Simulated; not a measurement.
System: HfO₂, space group P4_2/nmc (No. 137).

Input of the run:
```
crystal:
  lattice:
    - [3.5804709376, 0.0, 0.0]
    - [0.0, 3.5804709376, 0.0]
    - [0.0, 0.0, 5.1913086883]
  atoms:
    - { symbol: Hf, position: [0.5, 0.5, 0.5] }
    - { symbol: Hf, position: [0.0, 0.0, 0.0] }
    - { symbol: O, position: [0.0, 0.5, 0.6992917068] }
    - { symbol: O, position: [0.5, 0.0, 0.8007082932] }
    - { symbol: O, position: [0.5, 0.0, 0.3007082932] }
    - { symbol: O, position: [0.0, 0.5, 0.1992917068] }
basis:
  ecutwfc: 420
kpoints:
  mp_grid: { grid: [6, 6, 6] }
hamiltonian:
  xc: pbe
scf:
  occupations: { method: fixed }
output:
  eigenvalues: true
phonons:
  method: dfpt
  dielectric: true
  rigid_motions: translations
  eigenvectors: true
```

Command:
```bash
dft run input.yaml --threads 1 --pin off --max-ram 3072MiB --backend cpu --events-out ev --progress --plain --runs-dir out
```

Method: optical phonons of an insulator on the approach to the zone centre along x, y and z with the field of polar modes, imaginary frequencies are negative; plane waves with PAW datasets. Level: PBE, no spin polarisation.

wave cutoff 420 eV; k mesh 6×6×6; occupations fixed; pressure 5 GPa.

What does the calculation give for the polar optical modes, transverse and longitudinal, for each direction of approach to the zone centre?

Along x the polar lines lie at 74.1, 230.5, 313.6, 455.2, 702.5 cm⁻¹; along y the polar lines lie at 74.1, 230.5, 313.6, 455.2, 702.5 cm⁻¹; along z the polar lines lie at 74.1, 455.2, 605.4 cm⁻¹ (lines above 2 % of the strongest).

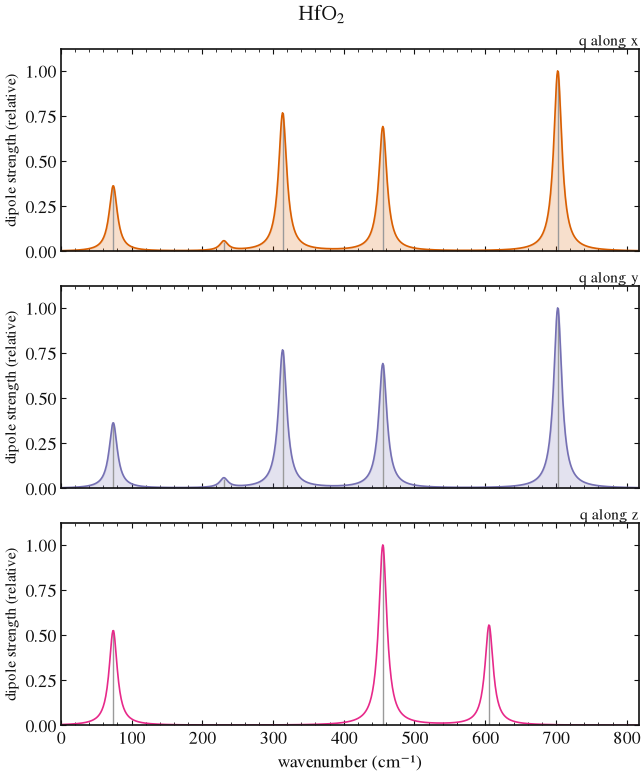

Lines are broadened by Lorentzians of 14 cm⁻¹ full width; each panel is scaled to its strongest line.

Cost: the PBE phonon run behind this needed 11 min (wall time) on one thread of AMD EPYC 7R43 (Zen 3), with a peak memory of 1.6 GiB. The host was shared, so the time is rough. The program was a development build.
